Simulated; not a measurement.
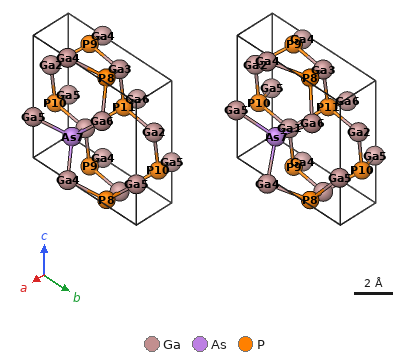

Two geometries of a defect cell of composition Ga6AsP4, drawn at one scale. One is the start of a relaxation, the other its converged end. A ball-and-stick model of the cell of the calculation, seen slightly off an axis.

The calculation used an electronic-structure code, DFT PBE, scalar-relativistic, plane waves, PAW. Settings: plane-wave cutoff 420 eV; k-point mesh 2 × 3 × 3; occupations gaussian; smearing width 0.02 eV; mesh shifted by (0.5, 0, 0); collinear spin; atoms relaxed in a fixed cell; force threshold 0.02 eV/Å; at most 60 steps.

Which geometry has the lower energy?

The right one is the relaxed one. Case: As on a P site beside a P vacancy, charge +0, atoms relaxed. The largest moves, 0.35 Å, are those of Ga4, Ga5 and Ga6. Ga6 goes roughly along [0 3 1]. By element the largest moves are Ga 0.35 Å, As 0.07 Å, P 0.06 Å. The lattice vectors keep their values. Some distances before and after: Ga4–As7 2.381 → 2.574 Å, Ga4–P8 2.381 → 2.476 Å, Ga4–P9 2.392 → 2.482 Å, Ga1–As7 2.392 → 2.464 Å. Bond angles that change, for instance: Ga2–P10–Ga5 109.8° → 99.6°, As7–Ga5–P10 109.8° → 99.9°, As7–Ga5–P8 109.2° → 100.4°. Over 5 accepted moves (6 points after the start) the energy falls by 0.550 eV per cell of the calculation. The largest force component goes from 1.1 to 0.02 eV/Å. The line search rejected the trial step at point 5 of the run, counted from 0. Cost: 25 s on 4 threads of Intel(R) Xeon(R) 6975P-C (Granite Rapids), with other jobs on the host, peak memory 0.79 GiB.

Limits of the set-up: the k-point mesh may be coarse for a cell with partly filled bands; the periodic images lie only 6.4 Å apart, so the values are limited by the cell's size.
